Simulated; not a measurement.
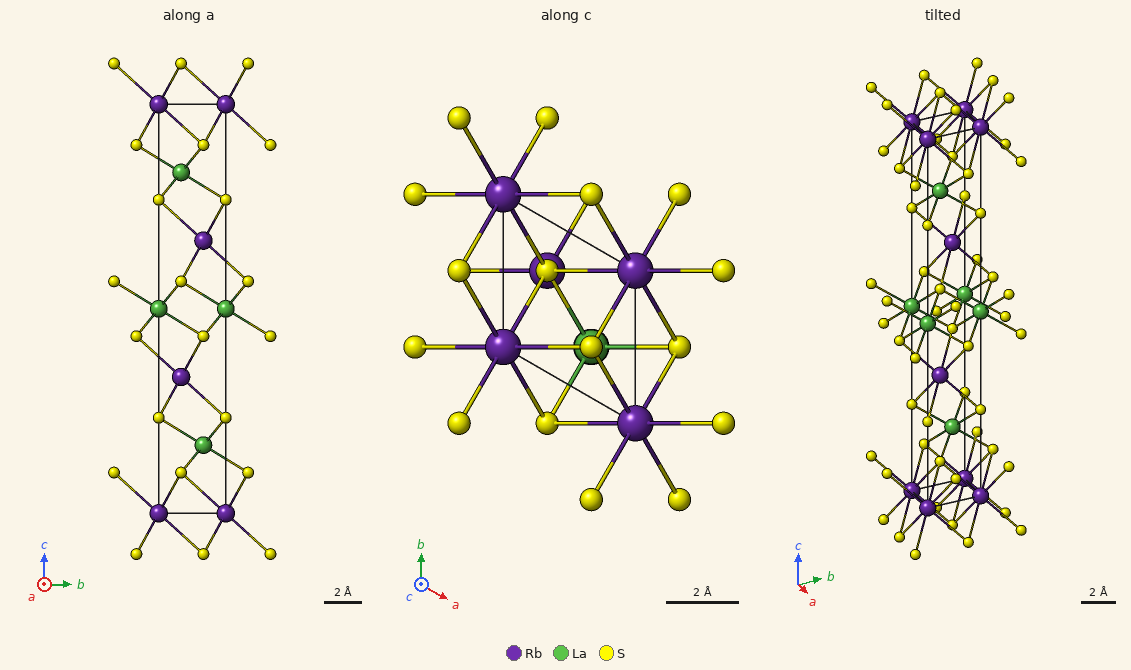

Ball-and-stick drawing of the structure, looking along the a axis, along the c axis and slightly off an axis. The edges of the conventional unit cell are marked. Some atoms of the next cells are drawn as well.

The cell is given by a = 4.296 Å, b = 4.296 Å, c = 22.701 Å, α = 90.00°, β = 90.00°, γ = 120.00°.

The composition is RbLaS2.

> Give the crystal system and centring.

Rhombohedral (trigonal R) lattice; the crystal system is trigonal.

> Which of the 230 space groups is it?

R-3m (No. 166), with Rb on 3a, La on 3b and S on 6c.

> Give the coordination environment of La.

Six S in a distorted octahedral arrangement at about 2.9 Å.

The structure was taken from a measured structure from the Crystallography Open Database. The cell was then strained or its atoms displaced on purpose. It went into a calculation with the program.

Time and hardware: the run behind this (4 atoms in its input) needed 13 s of wall time on one thread of Arm Neoverse V1, with a peak memory of 0.49 GiB. The host was shared, so the time is rough. The program was a development build.
